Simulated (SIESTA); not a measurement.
# W: 7 runs along one coordinate

System: W (Im-3m, 1 atom in the cell).
Method: Kohn-Sham DFT of a periodic cell, PBE, PseudoDojo 0.4 standard NC, numerical atomic orbitals, no spin polarisation (SIESTA 5.4.2).

The 7 runs differ only in the geometry, by an even scaling of the cell at fixed fractional positions. The structure derives from an entry of the Crystallography Open Database.

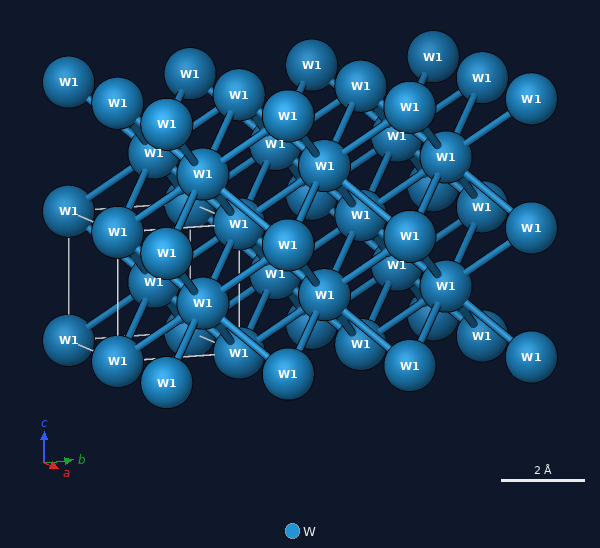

Figure 1. The structure of run 4 (ball-and-stick view of the cell 2 times as large as that of the calculation, set on its symmetry axes, repeated 2 × 3 × 2, seen slightly off an axis; atoms are numbered from 1 in the order of the input).

**Input of run 4**
```
SystemName                      Tungsten
SystemLabel                     W
NumberOfSpecies                 1
NumberOfAtoms                   1
%block ChemicalSpeciesLabel
  1  74 W
%endblock ChemicalSpeciesLabel

LatticeConstant                 1.0 Ang
%block LatticeVectors
    -1.5823450000     1.5823450000     1.5823450000
     1.5823450000    -1.5823450000     1.5823450000
     1.5823450000     1.5823450000    -1.5823450000
%endblock LatticeVectors
AtomicCoordinatesFormat         Fractional
%block AtomicCoordinatesAndAtomicSpecies
     0.0000000000     0.0000000000     0.0000000000  1  W
%endblock AtomicCoordinatesAndAtomicSpecies

%block kgrid.MonkhorstPack
   12   0   0  0.0
    0  12   0  0.0
    0   0  12  0.0
%endblock kgrid.MonkhorstPack
XC.Functional                   GGA
XC.Authors                      PBE
PAO.BasisSize                   DZP
PAO.EnergyShift                 0.002 Ry
Mesh.Cutoff                     800 Ry
OccupationFunction              FD
ElectronicTemperature           0.05 eV
MaxSCFIterations                120
SCF.MustConverge                false
SCF.Mixer.Method                Pulay
SCF.Mixer.Weight                0.25
SCF.Mixer.History               8
SCF.DM.Tolerance                5.0e-05
SCF.H.Tolerance                 1.0e-03 eV
WriteForces                     true
Charge.Mulliken                 end
```

Command:
```bash
siesta < W.fdf > W.out 2>&1
```

Run 3 differs from it as follows:
```diff
-    -1.5823450000     1.5823450000     1.5823450000
-     1.5823450000    -1.5823450000     1.5823450000
-     1.5823450000     1.5823450000    -1.5823450000
+    -1.5717249149     1.5717249149     1.5717249149
+     1.5717249149    -1.5717249149     1.5717249149
+     1.5717249149     1.5717249149    -1.5717249149
```

**Results, with one run withheld**

```tsv
run	volume per atom (Å³)	free energy per atom, from the lowest run given (meV)	pressure (GPa)
1	14.897	146.79	35.60
2	15.214	85.61	26.45
3	15.531	?	?
4	15.848	13.64	10.31
5	16.165	0.29	3.35
6	16.482	0.00	−2.89
7	16.798	11.39	−8.54
```

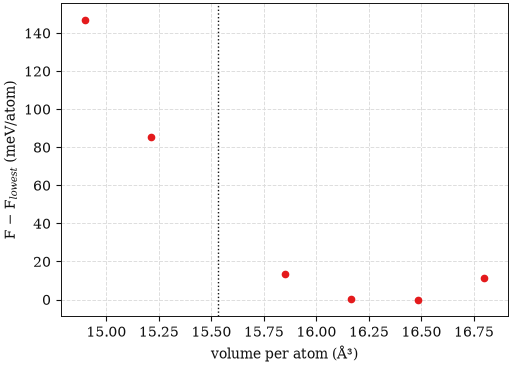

Figure 2. Free energy per atom of the runs given; the dotted line marks run 3.

What should run 3 give?

A cubic polynomial in V^(−2/3) (the Birch–Murnaghan form), fitted to the 6 runs given, misses them by at most 0.12 meV per atom. With x = V^(−2/3) − 0.15830 Å⁻², it reads F = 11.926 + 9090.7 x + 1.5389e+06 x² − 6.6918e+05 x³ (meV per atom). At run 3 it gives 41.70 meV per atom, and the run itself gives 41.66. The slope of the fit gives a pressure −dF/dV of 18.00 GPa there, and the run prints 18.12 GPa. The two needn't agree exactly: the fit is approximate, and the printed stress carries an error of its own. The fit has its minimum at 16.331 Å³ per atom, where V d²F/dV² gives 325 GPa: the bulk modulus at this level, since symmetry fixes the shape and the positions.

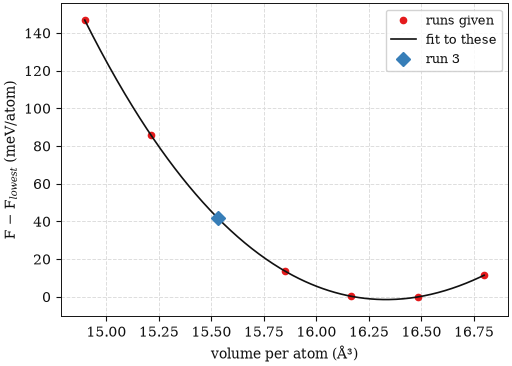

Figure 3. The fit and the withheld run.

**Some lines of the output (run 3)**
```
[...]
outcell: Cell volume (Ang**3)        :     15.5306
stepf: Fermi-Dirac step function
siesta: Etot    =     -2063.429394
siesta: FreeEng =     -2063.431870
        iscf     Eharris(eV)        E_KS(eV)     FreeEng(eV)     dDmax    Ef(eV) dHmax(eV)
siesta: E_KS(eV) =            -2063.6873
siesta: E_KS - E_eggbox =     -2063.6873
siesta: Etot    =     -2063.687266
siesta: FreeEng =     -2063.692207
siesta:         Fermi =      -4.928779
siesta: Cell volume =         15.530649 Ang**3
    Orbital volume contribution        =           1.291679 eV
```

Notes: Spin–orbit coupling is left out, which matters for W. With a small basis of atomic orbitals these values can differ much from converged plane-wave results.

Cost: 7 timed runs behind this (PBE single point) took 37 to 48 s of wall time each (median 44 s), on one thread of Arm Neoverse V1. The hosts were shared with other jobs.
